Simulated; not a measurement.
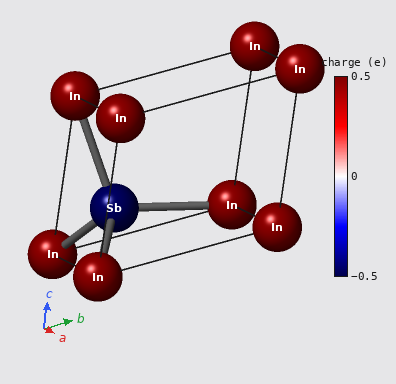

The crystal in a ball-and-stick representation, seen slightly off an axis. The simulation cell is drawn as a box. The atoms of this InSb cell are coloured by their Bader charge.

Electronic-structure method: unnamed code, DFT PBE, scalar-relativistic, plane waves, PAW. Parameters: plane waves up to 420 eV, 14×14×14 k-mesh, Gaussian smearing of 0.1 eV, no spin polarisation.

Give the charges by element.

Answer. Most positive: In; most negative: Sb. Charges: about In +0.5 e; Sb -0.5 e.

It goes back to a structure as deposited in the Crystallography Open Database. Earlier steps of the study may have refined or changed the cell and positions. It was run through an electronic-structure code as a DFT input.

Run time: the PBE single point behind this (2 atoms in its input) took 28 s of wall time on one thread of Intel Xeon 6975P-C (Granite Rapids), with a peak memory of 0.52 GiB. The host was shared with other jobs. The program was a development build.
